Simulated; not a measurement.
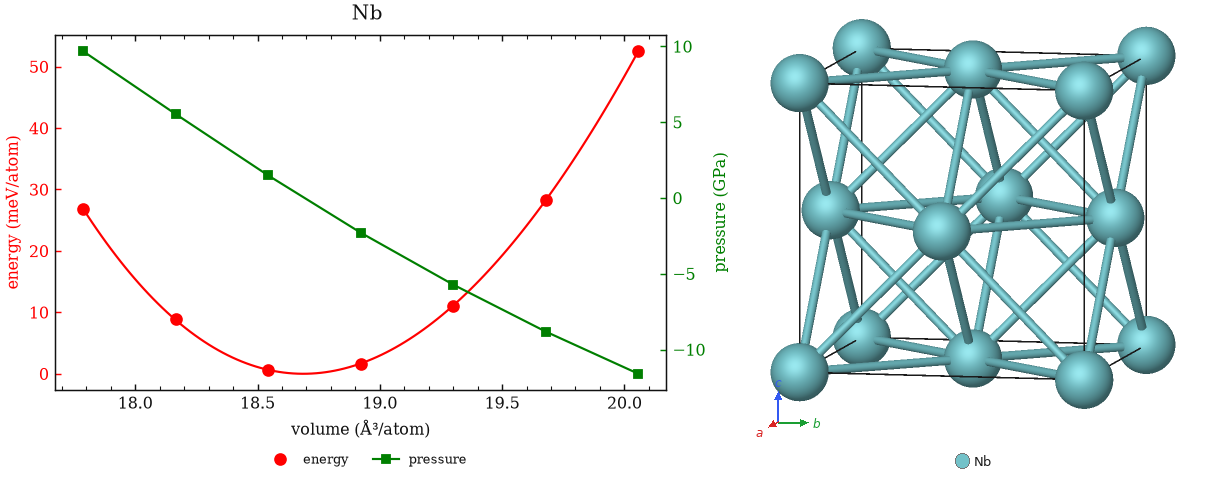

Caption: Energy and pressure against volume for Nb, space group Fm-3m (No. 225). The conventional cell is drawn beside the plot.

A third-order Birch–Murnaghan fit gives V0 = 18.69 Å³/atom, B0 = 185 GPa and B′ = 3.2. The energy is 26.86 meV/atom at volume 17.79 Å³/atom and 52.49 meV/atom at 20.06 Å³/atom; the lowest computed point is at volume 18.54 Å³/atom (0.61 meV/atom). The pressure falls from 9.69 GPa at volume 17.79 Å³/atom to −11.60 GPa at 20.06 Å³/atom, and changes sign near 18.69 Å³/atom.

Computed with an electronic-structure code: plane-wave DFT, no spin polarisation; energies at scaled volumes of the given cell, shape and fractions fixed, counted from the fit's minimum, third-order Birch-Murnaghan fit. Level: HSE06.

```tsv
setting	value
k mesh	6×6×6
occupations	Fermi–Dirac
smearing width	0.05 eV
potentials	built-in PAW
wave cutoff	420 eV
density cutoff	1680 eV
```

Cell as given: a = 2.991 Å, b = 2.991 Å, c = 2.991 Å, α = 60.00°, β = 60.00°, γ = 60.00°; 1 atom.

Limits of the calculation: coarse k mesh.

A run of the HSE06 equation of state behind this took 49 s of wall time on 2 threads of AMD EPYC 7R13 (Zen 3). The host was shared, and the program was a development build.
